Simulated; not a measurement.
Input of the run:

```
crystal:
  lattice:
    - [0.0, 2.967743, 2.967743]
    - [2.967743, 0.0, 2.967743]
    - [2.967743, 2.967743, 0.0]
  atoms:
    - { symbol: Ca, position: [0.0, 0.0, 0.0] }
    - { symbol: Se, position: [0.5, 0.5, 0.5] }
  symmetry: { tolerance: 0.0003 }
kpoints:
  mp_grid: { grid: [8, 8, 8], shift: [0, 0, 0] }
  band_path:
    path:
      - [0.0, 0.0, 0.0]
      - [0.5, 0.0, 0.5]
      - [0.625, 0.25, 0.625]
      - [0.375, 0.375, 0.75]
      - [0.0, 0.0, 0.0]
      - [0.5, 0.5, 0.5]
      - [0.5, 0.25, 0.75]
      - [0.5, 0.0, 0.5]
    npoints: 20
magnetization:
  spin_polarized: false
scf:
  occupations: { method: fermi_dirac }
  lower_state_search: "off"
  max_iter: 200
hamiltonian:
  pseudopotentials: { kind: paw }
  xc: pbe
basis:
  ecutwfc: 420
  fft_grid_basis: typed
output:
  forces: true
  stress: true
  eigenvalues: true
  bader: true
  populations: true
  elf: true
  write_potential: true
  volumetric_format: npy
  dos:
    e_range: [-12, 8]
    de: 0.05
    projected: { site_lists: { Ca: [Ca], Se: [Se] } }
  write_density: true
checkpoint:
  read: saved_state
```

Run as:
```bash
dft run input.yaml --threads 1 --pin off --max-ram 2560MiB --backend cpu --events-out ev --progress --plain --runs-dir out
```

Predict the main features of the band structure. The path is Γ–X–U–K–Γ–L–W–X.

The material is gapped. The gap along this path is 2.06 eV and indirect, from the valence-band top at Γ to the conduction-band bottom at X; the smallest direct gap is 2.98 eV, at X. Three bands meet at the valence-band top at Γ: it is triply degenerate (spin aside). The direct gaps are 4.38 eV at K, 2.98 eV at X and 4.38 eV at U.

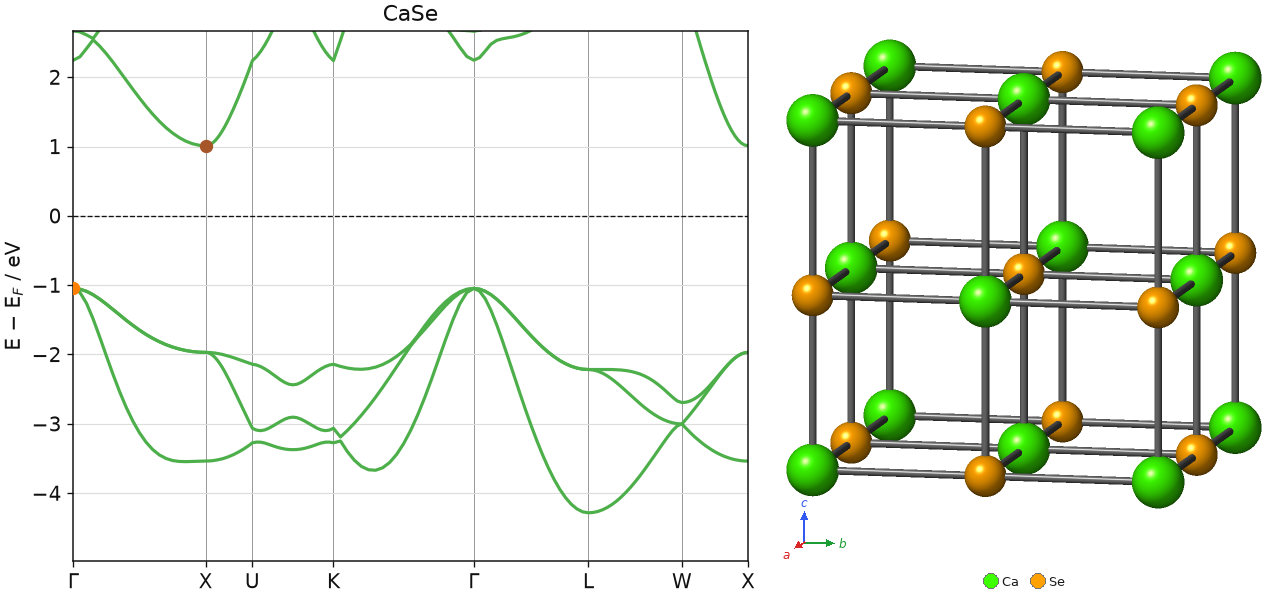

Band structure, beside the structure. Energies are counted from the Fermi level. The path runs straight from each named point to the next.

Cost: the calculation behind this (2 atoms in its input) took 12 s of wall time on one thread of Arm Neoverse V1, with a peak memory of 0.33 GiB. The host was shared, so the time is rough. The program was a development build.
